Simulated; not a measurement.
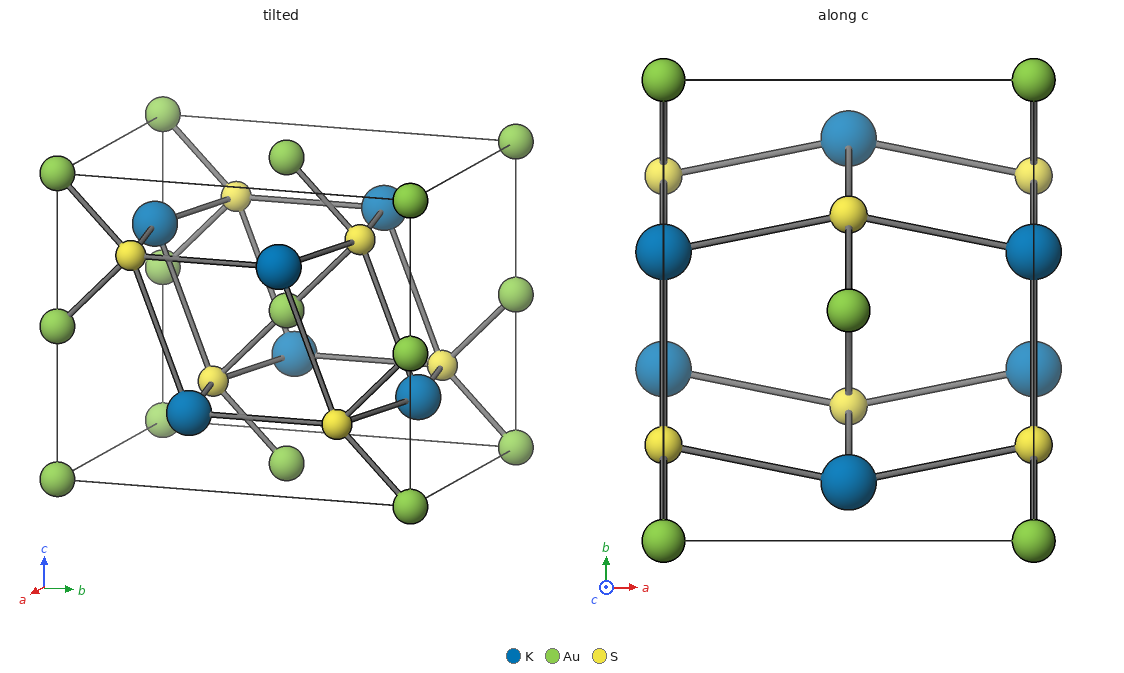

View slightly off an axis and along the c axis, drawn as a ball-and-stick model. Thin lines show the conventional unit cell, with boundary atoms drawn in all their periodic places. Cell: a = 6.33 Å, b = 7.88 Å, c = 6.54 Å, α = 90.00°, β = 90.00°, γ = 90.00°.

The structure is a structure as deposited in the Crystallography Open Database, scaled to 101.0 % of the listed volume; no relaxation was done. The program was used for an electronic-structure calculation on it.

Question: What is this?

Answer: The material is KAuS. The structure has Cmcm (No. 63) symmetry and a base-centred orthorhombic lattice. Atoms per cell: 12 (4 K, 4 Au, 4 S). Around each Au lie two S in a linear arrangement at about 2.3 Å. About every S there are five K and two Au (about 3.2 to 3.5 Å to K, 2.3 Å to Au). With all bonds counted the structure is a three-dimensional framework. Leaving out the bonds to K, what remains is AuS chains along [001].

Results below were computed with DFT, PAW plane waves, r2SCAN; the settings were a 500 eV plane-wave basis, k-points about 0.25 Å⁻¹ apart, Fermi-Dirac smearing of 0.011 eV, no spin polarisation.

Question: What is the band gap, if any?

Answer: A semiconductor at this level, with a gap of 2.47 eV on the k-mesh.

Question: What are the atomic charges by Bader's partition?

Answer: K +0.83 e; Au -0.06 e; S -0.76 e.

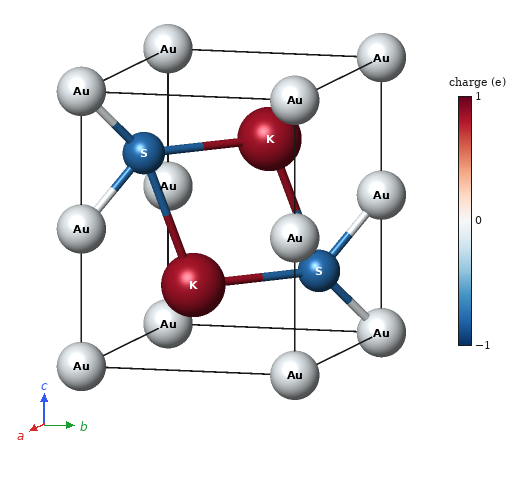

The atoms coloured by those charges. The run's cell of 6 atoms is drawn, so axes and origin can differ from the first picture.

Question: Is the structure relaxed at this level of theory?

Answer: No. The largest force is 0.07 eV/Å, on S. The pressure is 0.4 GPa, so the cell would expand.

Timing: the run behind this (6 atoms in its input) took 53 s on one thread (processor not recorded). The program was a development build.
